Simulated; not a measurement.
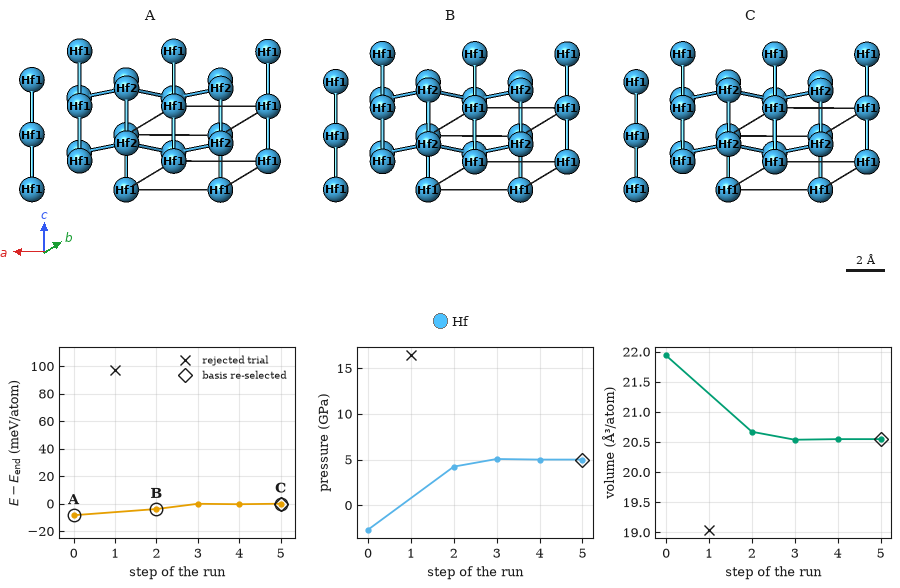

Frames of a relaxation of crystalline Hf (set up in P6/mmm), marked on the history of the run. A ball-and-stick model of the cell of the calculation, repeated 2 × 1 × 2 with one cell outlined, seen from a free direction.

The run lets cell and atoms move.

The calculation used Kohn-Sham DFT of a periodic cell, PBEsol, built-in PAW.

The input:
```yaml
crystal:
  lattice:
    - [4.962329544, 0.0, 0.0]
    - [-2.481164772, 4.297503447, 0.0]
    - [0.0, 0.0, 3.08623225]
  atoms:
    - { symbol: Hf, position: [0.0, 0.0, 0.0] }
    - { symbol: Hf, position: [0.3333333333, 0.6666666667, 0.5] }
    - { symbol: Hf, position: [0.6666666667, 0.3333333333, 0.5] }
hamiltonian:
  xc: pbesol
  pseudopotentials: { kind: paw }
kpoints:
  mp_grid: { grid: [6, 6, 9] }
scf:
  occupations: { method: fermi_dirac, width: 0.05 }
output:
  forces: true
  stress: true
  eigenvalues: true
  write_density: true
  write_potential: true
  elf: true
  volumetric_format: npy
relax:
  f_tol: 0.01
  max_steps: 40
  cell: { stress_tol: 0.05, p_target: 5.0 }
```

Command:
```bash
dft run input.yaml --threads 2 --pin off --max-ram 5632MiB --backend cpu --events-out ev --progress --plain --runs-dir out
```

**What happens along the run?**

The atoms keep their places relative to the cell (all moves are under 0.005 Å). Cell: a = b 4.962 → 4.850 Å (−2.3 %), c 3.086 → 3.027 Å (−1.9 %). Volume −6.3 %. Near-neighbour distances that change, for instance: Hf–Hf 3.254 → 3.183 Å, Hf–Hf 2.865 → 2.800 Å, Hf–Hf 3.086 → 3.027 Å. The space group stays P6/mmm (No. 191). Over 3 accepted moves (5 points after the start) the energy rises by 8.4 meV per atom. With the target pressure of 5 GPa, the enthalpy E + pV changes by −35.0 meV per atom. All forces vanish by symmetry, so only the cell relaxes. Pressure: −2.68 GPa at the start and 5.00 GPa at the end. The line search rejected the trial step at point 1 of the run, counted from 0. At 1 point the geometry stayed and the basis and grid were re-selected for the new cell (energy shift of 0.4 meV per atom at most each time). The run took 21 s on 2 threads of Intel(R) Xeon(R) Platinum 8259CL CPU @ 2.50GHz (Skylake/Cascade Lake), with other jobs on the host, peak memory 0.49 GiB. Energy changes below include the shifts from bases selected anew. From step 0 to 2: volume −5.8 %, energy +4.5 meV per atom. From step 2 to 5: volume −0.6 %, energy +3.9 meV per atom.

| step | E − E(0), meV/atom | pressure, GPa | volume, Å³/atom | note |
| --- | --- | --- | --- | --- |
| 0 | 0.00 | -2.68 | 21.939 |  |
| 1 | 105.64 | 16.39 | 19.045 | rejected |
| 2 | 4.51 | 4.23 | 20.672 |  |
| 3 | 8.32 | 5.06 | 20.540 |  |
| 4 | 8.01 | 5.00 | 20.550 |  |
| 5 | 8.38 | 5.00 | 20.550 | same geometry, new basis |
